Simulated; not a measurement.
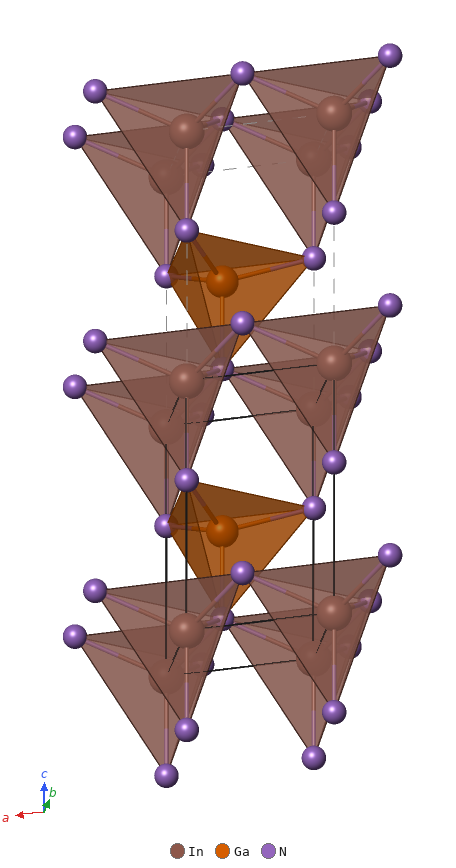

The crystal in a polyhedral representation, seen from a general direction. One conventional unit cell is drawn solid; the view covers 1×1×2 cells. A few atoms beyond the faces are included.

The material is InGaN₂. It belongs to space group P3m1 (No. 156) and has a primitive hexagonal lattice. It has 4 atoms to the cell (1 In, 1 Ga, 2 N). The polyhedra are GaN4 tetrahedra and InN4 tetrahedra; they share corners. Each In atom has four N in a tetrahedral arrangement around it. The Ga atoms are each bonded to four N in a tetrahedral arrangement. N takes two kinds of site: 1c with three In and one Ga in a distorted tetrahedral arrangement; 1a with three Ga and one In in a distorted tetrahedral arrangement. The bonds build a three-dimensional framework.

The structure was taken from a structure listed in the Materials Project. Earlier steps of the study, as a rule a relaxation of our own, may have changed the cell and positions, so they can lie some per cent off the listed ones. It was run through an electronic-structure code as a DFT input.

At this level of theory the run's own cell isn't at rest (stretched, at -5 GPa), so its distances can differ from those at equilibrium, the more so the softer the solid.

Timing: a run of the PBEsol single point behind this (4 atoms in its input) took 3 s of wall time on one thread of Intel Xeon 6975P-C (Granite Rapids), with a peak memory of 0.37 GiB. The command was `dft run input.yaml --threads 1 --pin off --max-ram 2560MiB --backend cpu --events-out ev --progress --plain --runs-dir out`. The host was shared, so the time is rough. The program was a development build.
